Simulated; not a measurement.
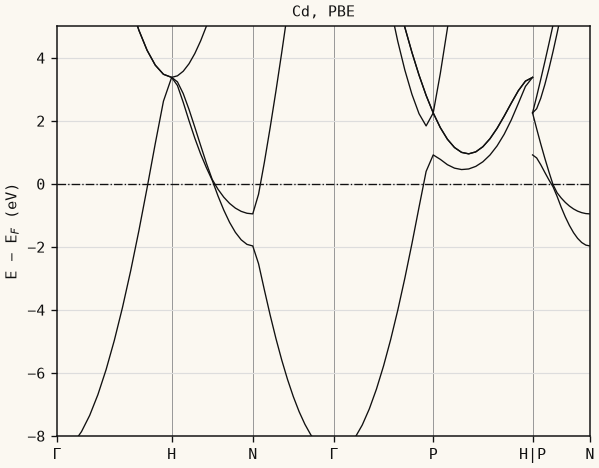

Band structure of bcc Cd, space group Im-3m (No. 229), 1 atom in the primitive cell (cubic a = 3.569 Å). Level of theory: PBE, built-in PAW, no spin polarisation, no spin-orbit coupling, 7×7×7 k mesh, 420 eV cutoff, Fermi-Dirac smearing of 0.05 eV. Energies are counted from the Fermi level.

A metal: 2 bands cross the Fermi level along this path. Bands cross the Fermi level on Γ–H, H–N, N–Γ, Γ–P and P–N, and not on P–H.

The k mesh is thin for a metal, so its Fermi level is uncertain. This isn't the form of Cd at room conditions, which is hcp.

Timing: the PBE band structure behind this took 0.84 s of wall time on 2 threads of Arm Neoverse V1, with a peak memory of 0.26 GiB. The host was shared with other jobs. The program was a development build.
